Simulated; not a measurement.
System: Ti.

Method: structures of one element relaxed from several starts, energies per atom over the lowest found; plane waves with PAW datasets, scalar-relativistic, 0 K, zero pressure, differences under 4 meV/atom not resolved, mostly without spin and no moment found where it was tried; k meshes differ from cell to cell, which blurs steps of a few meV. Level: PBE.

wave cutoff 420 eV.

The lowest cell of each common structure type is shown, the nine lowest types at most, among those that were run; symmetric cells are held by their symmetry and may be saddle points.

What does the calculation give for the energies of relaxed structures above the lowest found? The cases: A15; bcc; hcp; dhcp; beta-tin; simple hexagonal; fcc; 9R (Sm type); omega.

The lowest is omega; among the types shown, next comes hcp, from 5.2 meV/atom up. In rising order: omega (0.0); hcp (5.2); 9R (Sm type) (30.3); dhcp (48.3); fcc (63.7); bcc (115.5); A15 (200.1); simple hexagonal (367.0); beta-tin (437.3), in meV/atom.

```tsv
structure	energy above the lowest (meV/atom)	volume per atom (Å³)
A15	200.1	17.43
bcc	115.5	17.24
hcp	5.2	17.39
dhcp	48.3	17.48
beta-tin	437.3	17.46
simple hexagonal	367.0	17.67
fcc	63.7	17.38
9R (Sm type)	30.3	17.43
omega	0.0	17.14
```

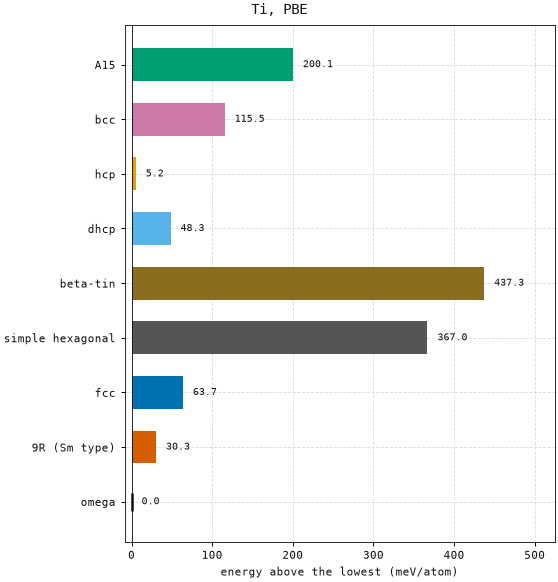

Note: not every compared structure is listed; the lowest cell of this level need not be the phase observed; 10 cells of other types, from 41 meV/atom up, lie in this range and aren't shown.

Timing: 24 timed runs behind this (PBE cell relaxation) took 4.5 s to 12 min of wall time each (median 1.7 min), on 1 to 2 threads of Arm Neoverse V1 (where recorded). Some hosts were shared, so the times are rough. The program was a development build.
